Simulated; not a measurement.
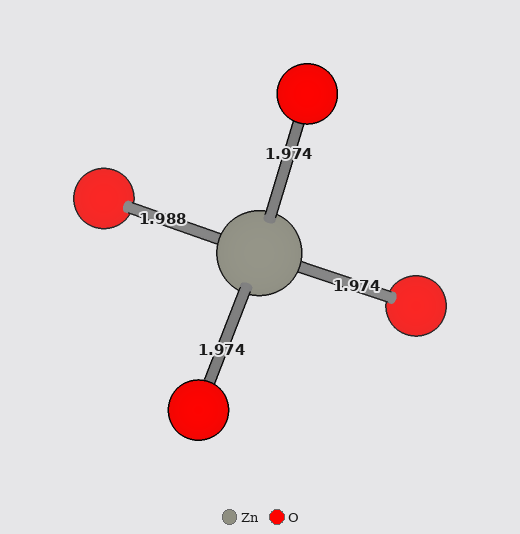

The surroundings of site Zn1 (at 0.333, 0.667, 0.000) in ZnO in space group P6_3mc, with bond lengths in Å.

Origin of the cell: a calculation's input that goes back to an entry of the Crystallography Open Database (an earlier step may have relaxed or displaced it).

```
Zn O
1.0
     3.24940    0.00000    0.00000
    -1.62470    2.81406    0.00000
     0.00000    0.00000    5.20380
Zn O
2 2
Direct
  0.33333 0.66667 0.00000
  0.66667 0.33333 0.50000
  0.33333 0.66667 0.38210
  0.66667 0.33333 0.88210
```

Bond valence s = exp((R0 − d)/b), R0 fitted to published crystal structures with b = 0.37 Å; R0 in Å: Zn2+–O 1.689.

Question: Calculate the bond-valence sum of Zn1 from the bonds drawn.

Answer: 3 × 0.463 + 1 × 0.446 = 1.83 v.u., against a formal valence of 2: underbonded (bonds long for this ion) by 0.17.

Question: And over the whole structure?

Answer:
```json
{"site": "Zn1", "x, y, z": "0.333, 0.667, 0.000", "formal valence": "+2", "bond-valence sum": "1.88", "difference": "-0.12"}
{"site": "O1", "x, y, z": "0.333, 0.667, 0.382", "formal valence": "−2", "bond-valence sum": "1.88", "difference": "-0.12"}
```

These sums include all anions within 5 Å. The global instability index (root mean square of the differences over all atoms) is 0.12 v.u.: moderate strain, common in real structures. The cell was not relaxed for this table, and a volume that is off by a few per cent shifts all sums together.

Cost: the PBEsol single point behind this (4 atoms in its input) took 5.1 s of wall time on one thread (processor not recorded). The program was a development build.
